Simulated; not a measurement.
System: BaCoS2, space group P2/c (No. 13), 8 atoms in the cell.

```
Ba Co S
1.0
     4.54564    0.00000    0.00000
     0.00000    8.88936    0.00000
    -4.51118    0.00000    4.54913
Ba Co S
2 2 4
Direct
  0.00000 0.19760 0.25000
  0.00000 0.80240 0.75000
  0.00000 0.59380 0.25000
  0.00000 0.40620 0.75000
  0.00000 0.84900 0.25000
  0.00000 0.15100 0.75000
  0.50000 0.50000 0.25000
  0.50000 0.50000 0.75000
```

DFT with r2SCAN, PAW plane waves, spin-polarised, 6×2×4 k mesh, 500 eV cutoff, Fermi-Dirac smearing of 0.017 eV.

What does the calculation give for the electronic structure?

It is a metal. The density of states at the Fermi level isn't well fixed here: it changes fast, and within 0.3 eV it runs from 1.6 to 5.1 per eV and cell. By projected weight, the states within 0.3 eV of the Fermi level are Co 3d (65 %) and S 3p (30 %). The two spin channels differ: the cell has a net moment of 5.5 μB, with spin up in the majority. Over the range shown, the centre of the Co 3d weight lies 2.0 eV below the Fermi level, and about 75 % of the shell is filled. The centres of the two spins are 3.0 eV apart (the exchange splitting).

This magnetic state lies 4 meV an atom above the lowest one found.

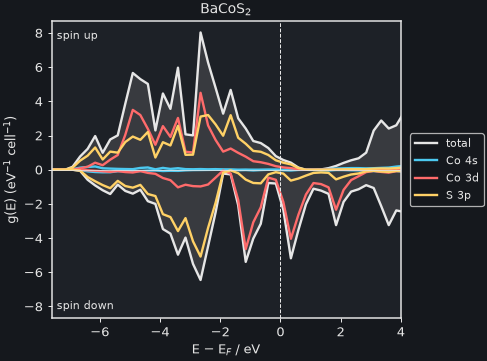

Density of states. Energies are counted from the Fermi level. The partial curves are projected on Löwdin-orthogonalised atomic shells; they sum to less than the total at higher energies, where shells without a projector contribute. Spin-down states are drawn negative.

Timing: the run behind this (8 atoms in its input) took 9.3 min of wall time on one thread (processor not recorded). The program was a development build.
